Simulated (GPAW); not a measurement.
# Ni3Pt (I4/mmm) in GPAW: band structure with LDA

Aim: the band structure of Ni3Pt with LDA.

Program: GPAW 26.7.0. These are calculated values, not measurements. Logs are shortened: lines on timing, memory, paths and dates and some standing lists are left out, and cuts for length are marked. The log counts tension as positive stress, the text compression.

### Step 1. Starting point

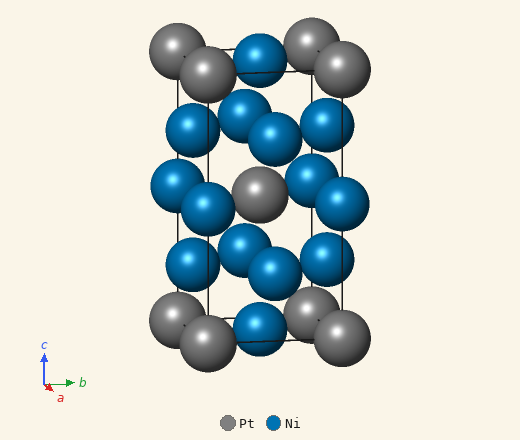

The structure, seen slightly off an axis (platinum grey, nickel blue).

The cell comes from a database or a generator and needn't be the stable form of this composition.

### Step 2. Band structure, LDA, collinear spin, ferromagnetic start

The input, run.py:

```python
from ase import Atoms
from ase.dft.bandgap import bandgap
from ase.io import write
from ase.units import GPa
from gpaw import GPAW, PW

atoms = Atoms(['Pt', 'Ni', 'Ni', 'Ni'],
              cell=[[-1.81486819, 1.81486819, 3.6033856],
                    [1.81486819, -1.81486819, 3.6033856],
                    [1.81486819, 1.81486819, -3.6033856]],
              scaled_positions=[[0.0, 0.0, 0.0],
                                [0.5, 0.5, 0.0],
                                [0.25, 0.75, 0.5],
                                [0.75, 0.25, 0.5]],
              pbc=True)
atoms.set_initial_magnetic_moments([0.0, 1.0, 1.0, 1.0])

calc = GPAW(mode=PW(600),
            xc='LDA',
            kpts={'size': (7, 7, 7), 'gamma': True},
            occupations={'name': 'fermi-dirac', 'width': 0.05},
            nbands=54,
            convergence={'density': 1e-05, 'energy': 1e-05},
            maxiter=150,
            txt='gpaw.txt')
atoms.calc = calc
energy = atoms.get_potential_energy()
forces = atoms.get_forces()
stress = atoms.get_stress()
calc.write('gs.gpw')
write('result.traj', atoms)
print(f'Energy: {energy:.6f} eV')
print('Forces (eV/A):')
print(forces.round(4))
print('Stress (GPa):', (stress / GPa).round(3))
print('Moments:', calc.get_magnetic_moments().round(3))
print('Fermi level:', round(calc.get_fermi_level(), 4), 'eV')
print(f'Gap: {bandgap(calc)[0]:.4f} eV, direct: {bandgap(calc, direct=True)[0]:.4f} eV')

path = atoms.cell.bandpath('GXYSGZS1NPY1Z,XP', npoints=80, eps=1e-4)
bs_calc = calc.fixed_density(kpts=path, symmetry='off', nbands=72,
                             convergence={'bands': 'CBM+6.0', 'eigenstates': 1e-6}, txt='bands.txt')
bs = bs_calc.band_structure()
bs.write('bs.json')
print(f'Gap on the path: {bandgap(bs_calc)[0]:.4f} eV')
```

Potentials or basis: the program's PAW data sets (release 1.2.1) made for this functional, pw.

Command:

```sh
$ OMP_NUM_THREADS=1 python run.py
```

gpaw.txt:

```text
__  _  _
 | _ |_)|_||  |
 |__||  | ||/\| - 26.7.0

Input parameters:
  mode=PW(ecut=600.0),
  convergence={'density': 1e-05, 'energy': 1e-05},
  kpts=MonkhorstPack(size=(7, 7, 7), gamma=True),
  maxiter=150,
  nbands=54,
  occupations=Occupations(name='fermi-dirac', width=0.05),
  xc=XC(name='LDA')

Diagonalizing LCAO Hamiltonian
Converting LCAO to pw mode

       Ni
        Ni
            Ni

       Pt

Atoms  # Å, Bohr magnetons
|   | symbol |        x |        y |        z |    initial magnetic moments |
|---|--------|----------|----------|----------|-----------------------------|
| 0 |     Pt | 0.000000 | 0.000000 | 0.000000 | ( 0.0000,  0.0000,  0.0000) |
| 1 |     Ni | 0.000000 | 0.000000 | 3.603386 | ( 0.0000,  0.0000,  1.0000) |
| 2 |     Ni | 1.814868 | 0.000000 | 1.801693 | ( 0.0000,  0.0000,  1.0000) |
| 3 |     Ni | 0.000000 | 1.814868 | 1.801693 | ( 0.0000,  0.0000,  1.0000) |

Unit cell  # Å
| periodic |         x |         y |         z |  lengths |     angles |
|----------|-----------|-----------|-----------|----------|------------|
|      yes | -1.814868 |  1.814868 |  3.603386 | 4.424012 | 131.561267 |
|      yes |  1.814868 | -1.814868 |  3.603386 | 4.424012 | 131.561267 |
|      yes |  1.814868 |  1.814868 | -3.603386 | 4.424012 |  70.922846 |

Number of symmetries: 16
Symmetry operations  # r_c * U_cc + t_c -> r_c
|    | kind |            matrix            |
|----|------|------------------------------|
|  0 |  σ   |  1, 1, 1,  0, 0,-1,  0,-1, 0 |
|  1 |  C4  |  1, 1, 1,  0, 0,-1, -1, 0, 0 |
|  2 |  E   |  1, 0, 0,  0, 1, 0,  0, 0, 1 |
|  3 |  σ   |  1, 0, 0,  0, 1, 0, -1,-1,-1 |
|  4 |  σ   |  0, 1, 0,  1, 0, 0,  0, 0, 1 |
|  5 |  C2  |  0, 1, 0,  1, 0, 0, -1,-1,-1 |
|  6 |  C2  |  0, 0, 1, -1,-1,-1,  1, 0, 0 |
|  7 |  S4  |  0, 0, 1, -1,-1,-1,  0, 1, 0 |
|  8 |  C4  |  0, 0,-1,  1, 1, 1,  0,-1, 0 |
|  9 |  σ   |  0, 0,-1,  1, 1, 1, -1, 0, 0 |
| 10 |  σ   |  0,-1, 0, -1, 0, 0,  1, 1, 1 |
| 11 |  C2  |  0,-1, 0, -1, 0, 0,  0, 0,-1 |
| 12 |  C2  | -1, 0, 0,  0,-1, 0,  1, 1, 1 |
| 13 |  i   | -1, 0, 0,  0,-1, 0,  0, 0,-1 |
| 14 |  S4  | -1,-1,-1,  0, 0, 1,  1, 0, 0 |
| 15 |  C2  | -1,-1,-1,  0, 0, 1,  0, 1, 0 |

BZ-sampling:
  Number of BZ points: 343
  Number of IBZ points: 40

  Monkhorst-Pack size: [7, 7, 7]
  Monkhorst-Pack shift: [0, 0, 0]

K-points  # in reciprocal-cell coordinates
|     |                                coordinates |     weight |
|-----|--------------------------------------------|------------|
|   0 | (  0.00000000,   0.00000000,   0.00000000) | 0.00291545 |
|   1 | (  0.14285714,  -0.14285714,   0.00000000) | 0.01166181 |
|   2 | (  0.14285714,  -0.14285714,   0.14285714) | 0.01166181 |
|   3 | (  0.14285714,   0.00000000,   0.00000000) | 0.02332362 |
|   4 | (  0.14285714,   0.14285714,  -0.14285714) | 0.00583090 |
|   5 | (  0.28571429,  -0.28571429,   0.00000000) | 0.01166181 |
|   6 | (  0.28571429,  -0.28571429,   0.14285714) | 0.02332362 |
|   7 | (  0.28571429,  -0.28571429,   0.28571429) | 0.01166181 |
|   8 | (  0.28571429,  -0.14285714,   0.00000000) | 0.04664723 |
|   9 | (  0.28571429,  -0.14285714,   0.14285714) | 0.02332362 |
| ... |                                            |            |
|  39 | (  0.42857143,   0.42857143,   0.42857143) | 0.02332362 |

Plane wave coefficients: 1600
Cutoff: 600.0 eV

Spin-components: 2 (collinear spins)
Bands:           54
Projectors:      24
Spin-degeneracy: 1
Datatype:        complex128

Parallelization:
  kpt:    1
  domain: 1
  band:   1

Density:
  Valence electrons: 64.0
  Components: 2
  Grid points: [25 25 25]
  Charge: 0.0  # |e|

Potential:
  Grid points: [25 25 25]

species:
  Pt:
    name:    Platinum
    Z:       78.0
    valence: 16
    core:    62
    charge:  0.0  # [|e|]
    compensation charges:
      type: gauss
      rc: 0.41  # [Å]
      lmax: 2
    cutoffs:
      filter: 2.26  # [Å]
      core: 2.26  # [Å]
    projectors
    | kind |    occ | energy [eV] | rcut [Å] |
    |------|--------|-------------|----------|
    |   6s |  1.000 |      -5.930 |    1.307 |
    |   5p |  6.000 |     -56.318 |    1.371 |
    |   6p |  0.000 |      -0.962 |    1.371 |
    |   5d |  9.000 |      -6.387 |    1.307 |
    |    s |        |      21.281 |    1.307 |
    |    d |        |      20.825 |    1.307 |

    Using partial waves for Pt as LCAO basis

  Ni:
    name:    Nickel
    Z:       28.0
    valence: 16
    core:    12
    charge:  0.0  # [|e|]
    compensation charges:
      type: gauss
      rc: 0.36  # [Å]
      lmax: 2
    cutoffs:
      filter: 2.14  # [Å]
      core: 1.98  # [Å]
    projectors
    | kind |    occ | energy [eV] | rcut [Å] |
    |------|--------|-------------|----------|
    |   4s |  2.000 |      -5.858 |    1.164 |
    |   3p |  6.000 |     -71.266 |    1.207 |
    |   4p |  0.000 |      -1.338 |    1.207 |
    |   3d |  8.000 |      -9.141 |    1.138 |
    |    s |        |      21.353 |    1.164 |
    |    d |        |      18.071 |    1.138 |

    Using partial waves for Ni as LCAO basis

Reference energy: -623998.536478  # eV

eigensolver:
  PPCG
  Converge bands: occupied
  niter=2

density mixing:
  MSR1-Mixer
  Pratt-step length: 0.05
  Maximum mixing coefficient: 0.75
  Old densities: 10
  SVD Regularization: 0.005
  Good broyden scale: 1.0
  Trust region scale: 1.0
  Backstep threshold: 4.0
  History deletion threshold: 6.0
  Fourier metric: weight=20.0, sigma=0.015

occupation numbers:
  Fermi-Dirac:
    width: 0.0500  # eV

poisson solver:
  ecut: 4800.0  # eV

xc functional:
  name: None

convergence criteria:
- Maximum integral of absolute [dens]ity change: 1e-05 electrons / valence electron
- Maximum [total energy] change in last 3 cyles: 1e-05 eV / valence electron
- Maximum integral of absolute [eigenst]ate change: 4e-08 eV^2 / valence electron
maximum number of iterations: 150

SCF iterations
|iter     | |      energy | eigst |  dens |  magmom |
|---------|-|-------------|-------|-------|---------|
|iter:   1| |  -38.170620 | +0.51 |       |  +3.0018|
|iter:   2| |  -34.495935 | -1.32 | -0.89 |  +2.9033|
|iter:   3| |  -33.362645 | -2.26 | -1.14 |  +2.7699|
|iter:   4| |  -33.302780 | -3.09 | -1.52 |  +2.6650|
|iter:   5| |  -33.303376 | -3.66 | -1.63 |  +2.6182|
|iter:   6| |  -33.303882 | -3.76 | -1.66 |  +2.5297|
|iter:   7| |  -33.323144 | -3.33 | -1.82 |  +2.3790|
|iter:   8| |  -33.331378 | -3.58 | -2.18 |  +2.2565|
|iter:   9| |  -33.332011 | -4.56 | -2.68 |  +2.2016|
|iter:  10| |  -33.331996c| -6.24 | -3.31 |  +2.1922|
|iter:  11| |  -33.331966c| -6.70 | -3.53 |  +2.1892|
|iter:  12| |  -33.331963c| -7.77c| -4.16 |  +2.1894|
|iter:  13| |  -33.331960c| -7.82c| -4.53 |  +2.1897|
|iter:  14| |  -33.331959c| -7.81c| -4.99 |  +2.1898|
|iter:  15| |  -33.331959c| -8.94c| -5.70c|  +2.1898|

Converged in 15 steps
Energy contributions relative to reference atoms: (reference = -623998.536478)

Energy contributions:
  Kinetic:           7.892671
  Coulomb:          -4.430996
  Zero:             -0.414428
  External:          0.000000
  Xc:              -36.354196
  Entropy:          -0.050021
  Spinorbit:         0.000000
  ----------------------------
  Free energy:     -33.356969
  Extrapolated:    -33.331959

dipole moment: (-10.007684, -10.007684, -5.091813)  # |e|*Ang

Total magnetic moment: (0.000000, 0.000000, 2.189760)

Local magnetic moments
|        x |        y |        z |
|----------|----------|----------|
| 0.000000 | 0.000000 | 0.353272 |  # Pt   0
| 0.000000 | 0.000000 | 0.610283 |  # Ni   1
| 0.000000 | 0.000000 | 0.658387 |  # Ni   2
| 0.000000 | 0.000000 | 0.658387 |  # Ni   3

Fermi level: 9.381
Eigenvalues  # (at kpt = [0.000, 0.000, 0.000])
| band index |      eig [eV] | occ [0-1] |      eig [eV] | occ [0-1] |
|------------|---------------|-----------|---------------|-----------|
|          0 |       -54.256 |     1.000 |       -53.491 |     1.000 |
|        ... |               |           |               |           |
|         22 |         6.892 |     1.000 |         7.503 |     1.000 |
|         23 |         6.892 |     1.000 |         7.503 |     1.000 |
|         24 |         7.915 |     1.000 |         8.439 |     1.000 |
|         25 |         8.040 |     1.000 |         8.480 |     1.000 |
|         26 |         8.044 |     1.000 |         8.619 |     1.000 |
|         27 |         8.108 |     1.000 |         8.685 |     1.000 |
[... 8 lines left out ...]
|         36 |        17.827 |     0.000 |        17.980 |     0.000 |
|         37 |        17.827 |     0.000 |        17.980 |     0.000 |
|        ... |               |           |               |           |
|         53 |        37.178 |     0.000 |        37.311 |     0.000 |

No gap
No difference between direct/indirect transitions

Forces  # eV/Ang
|        x |        y |        z |
|----------|----------|----------|
| -0.00000 | -0.00000 | -0.00000 |  # Pt   0
| -0.00000 |  0.00000 | -0.00000 |  # Ni   1
|  0.00000 |  0.00000 |  0.00000 |  # Ni   2
|  0.00000 |  0.00000 | -0.00000 |  # Ni   3

Stress tensor  # eV/Ang^3
|         x |         y |         z |
|-----------|-----------|-----------|
|  0.065844 |  0.000000 | -0.000000 |
|  0.000000 |  0.065844 | -0.000000 |
| -0.000000 | -0.000000 |  0.059304 |

# Writing to gs.gpw (mode='')
```

Wall time 7.6 min (1 thread of Arm Neoverse V1, shared host); peak memory 0.67 GiB.

Results:

```yaml
Free_energy: -33.3570 eV
Pressure: -10.2 GPa
Band_gap_along_the_path: none (metal or under the smearing width)
Net_moment: 2.19 μB per cell
Site_moments: Pt +0.35; Ni +0.61, +0.66 μB
```

Stress tensor (GPa, compression positive):
```
-10.55   0.00   0.00
  0.00 -10.55   0.00
  0.00   0.00  -9.50
```

Levels at the corners of the path, in eV from the Fermi level:
Spin up:
| point | band 30 | band 31 | band 32 | band 33 | band 34 | band 35 | band 36 | band 37 |
| --- | --- | --- | --- | --- | --- | --- | --- | --- |
| Γ | -0.41 | -0.25 | -0.25 | 0.14 | 2.17 | 7.38 | 7.38 | 8.45 |
| X | -0.54 | -0.50 | -0.43 | -0.36 | -0.32 | 0.71 | 1.61 | 5.72 |
| Y | -1.05 | -0.51 | -0.41 | -0.13 | -0.07 | 0.89 | 1.80 | 7.44 |
| S | -1.19 | -1.17 | -0.73 | -0.19 | 0.26 | 0.52 | 5.97 | 9.42 |
| Γ | -0.41 | -0.25 | -0.25 | 0.14 | 2.17 | 7.38 | 7.38 | 8.45 |
| Z | -0.44 | -0.26 | -0.17 | -0.17 | 0.12 | 2.02 | 2.02 | 8.90 |
| S1 | -1.19 | -1.17 | -0.73 | -0.19 | 0.26 | 0.52 | 5.97 | 9.42 |
| N | -1.43 | -0.88 | -0.54 | -0.52 | -0.11 | 3.56 | 4.83 | 8.43 |
| P | -0.76 | -0.70 | -0.70 | 0.52 | 0.52 | 1.01 | 1.56 | 6.78 |
| Y1 | -1.05 | -0.51 | -0.41 | -0.13 | -0.07 | 0.89 | 1.80 | 7.44 |
| Z | -0.44 | -0.26 | -0.17 | -0.17 | 0.12 | 2.02 | 2.02 | 8.90 |
| X | -0.54 | -0.50 | -0.43 | -0.36 | -0.32 | 0.71 | 1.61 | 5.72 |
| P | -0.76 | -0.70 | -0.70 | 0.52 | 0.52 | 1.01 | 1.56 | 6.78 |
Spin down:
```tsv
point	band 28	band 29	band 30	band 31	band 32	band 33
Γ	-0.70	0.15	0.19	0.42	0.42	0.71
X	-0.73	-0.52	-0.40	0.06	0.15	0.25
Y	-0.90	-0.58	-0.45	0.12	0.19	0.36
S	-0.91	-0.69	-0.54	-0.53	-0.16	0.47
Γ	-0.70	0.15	0.19	0.42	0.42	0.71
Z	-0.27	0.09	0.18	0.28	0.48	0.48
S1	-0.91	-0.69	-0.54	-0.53	-0.16	0.47
N	-0.94	-0.91	-0.86	-0.17	0.08	0.09
P	-1.61	-0.29	-0.14	-0.11	-0.11	1.01
Y1	-0.90	-0.58	-0.45	0.12	0.19	0.36
Z	-0.27	0.09	0.18	0.28	0.48	0.48
X	-0.73	-0.52	-0.40	0.06	0.15	0.25
P	-1.61	-0.29	-0.14	-0.11	-0.11	1.01
```

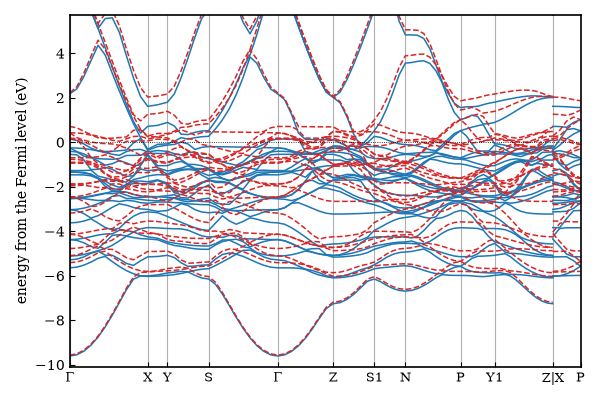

Bands along the path; spin up solid blue, spin down dashed red. Deeper bands lie below the picture.

Caveat: the stock nickel data set gives pressures a few GPa off other programs; spin-orbit coupling is left out, which moves the levels of the heavy elements.
